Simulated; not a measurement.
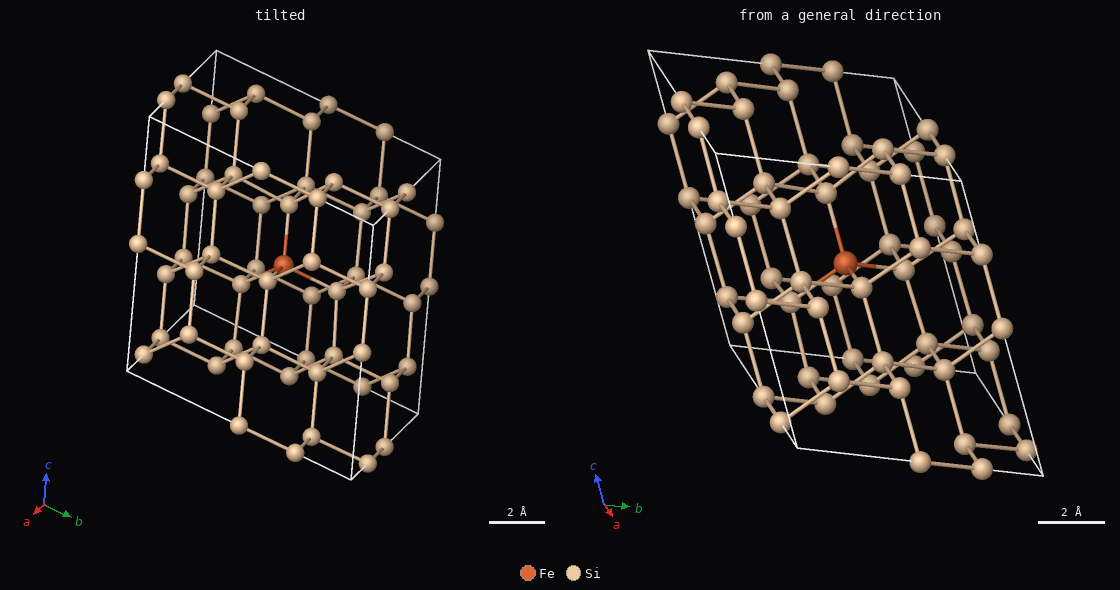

An orthographic ball-and-stick view of the structure, slightly off an axis and from a general direction. Lines trace the edges of the supercell. The host is Si, in a cell of 32 sites, and the cell is neutral.

Where does the cell differ from the host, and how?

Answer. Iron on a silicon site (a substitutional impurity). It is bonded to four Si in a tetrahedral arrangement at about 2.2 Å.

Run with DFT PBEsol, scalar-relativistic, plane waves, PAW and these settings: a basis cut at 420 eV, 3×3×3 k-mesh, Gaussian smearing of 0.02 eV, collinear spins.

Is a magnetic moment found?

Answer. No net moment in this solution.

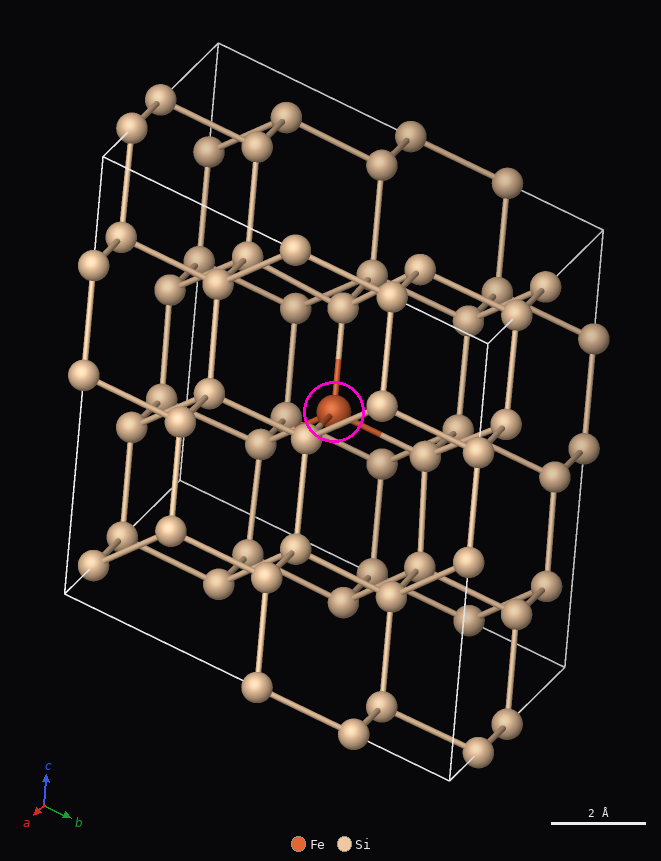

The same cell with a ring at the defect's site.

The atoms were relaxed in the host's cell with the program, DFT PBEsol, scalar-relativistic, plane waves, PAW.

Cost: a run of the PBEsol relaxation behind this (32 atoms in its input) took 46 s on 4 threads of Arm Neoverse V2, with a peak memory of 1.7 GiB. The machine was shared with other jobs. The program was a development build.
